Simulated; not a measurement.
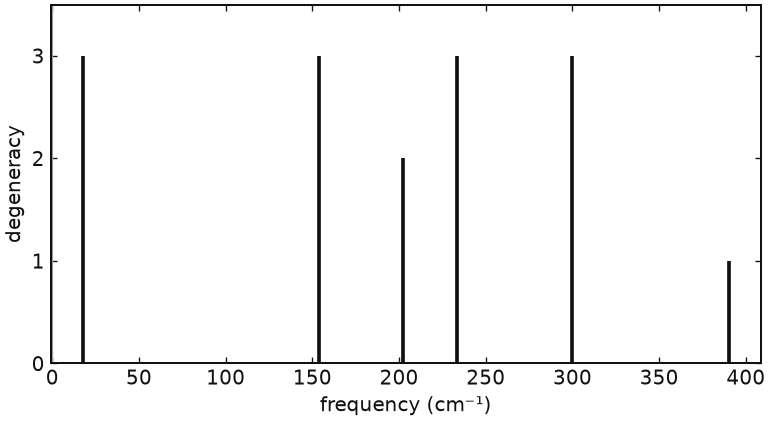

The picture above shows the zone-centre optical phonon frequencies (the three acoustic modes are left out).

Method: harmonic phonon frequencies at the zone centre with atoms at rest in the given cell, without the long-range term of polar modes, the three translations left out, imaginary frequencies are negative; plane waves with PAW datasets, Γ-centred k mesh. Level: LDA, no spin polarisation.

> For which of these solids was it computed?
A. TiCo₂, Fd-3m (No. 227), 11.6 Å³/atom
B. SrAsPt, P6_3/mmc (No. 194), 22.4 Å³/atom
C. HfH₂, I4/mmm (No. 139), 8.5 Å³/atom

A, TiCo₂: modes from 17.6 to 390.1 cm⁻¹. The others give: SrAsPt, modes from 54.2 to 223.6 cm⁻¹; HfH₂, modes from 1074.6 to 1357.8 cm⁻¹.

For HfH₂, limits of the calculation: metal sensitive to the k mesh.

For SrAsPt, limits of the calculation: metal sensitive to the k mesh.

For TiCo₂, limits of the calculation: metal sensitive to the k mesh; no spin polarisation, a magnetic state may lie lower.

Run times: 3 timed runs behind this (LDA phonon) took 3.5 to 16 min of wall time each, on 1 to 2 threads of various AMD EPYC and Intel Xeon processors. The hosts were shared, so the times are rough. The program was a development build.
